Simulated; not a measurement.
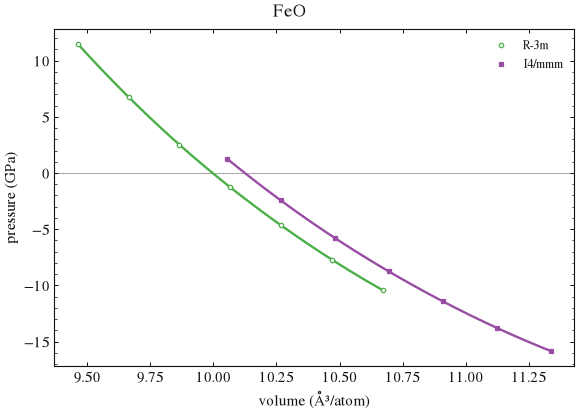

How it was computed, with an electronic-structure code: all-electron LAPW DFT, collinear spins; energies at scaled volumes of the given cell, shape and fractions fixed, counted from the fit's minimum, third-order Birch-Murnaghan fit. Level: PBE, collinear spin.

- occupations: Fermi–Dirac
- smearing width: 0.05 eV
- potentials: all electron LAPW, scalar relativistic

Pressure against volume, with one curve for each structure, for FeO.

Settings that differ: R-3m: k mesh 11×11×11; I4/mmm: k mesh 12×12×12.

The fitted equilibrium volumes, smallest first, are R-3m 9.997, I4/mmm 10.126 Å³/atom. The fitted bulk moduli, smallest first, are I4/mmm 181.2, R-3m 185.0 GPa. For R-3m, the pressure falls from 11.49 GPa at volume 9.46 Å³/atom to −10.43 GPa at 10.67 Å³/atom, and changes sign near 10.00 Å³/atom. For I4/mmm, the pressure falls from 1.29 GPa at volume 10.05 Å³/atom to −15.84 GPa at 11.34 Å³/atom, and changes sign near 10.13 Å³/atom.

Caveats: the atomic fractions, and in a volume scan the shape, are frozen while scaling, which makes layered, chain and framework solids too stiff.

Run times: of two timed runs behind this (PBE equation of state; inputs of 2 atoms), the shorter took 4.3 min of wall time and the longer 5.9 min, on 2 threads of AMD EPYC 7R43 (Zen 3) or Arm Neoverse V1. The hosts were shared, and the program was a development build.
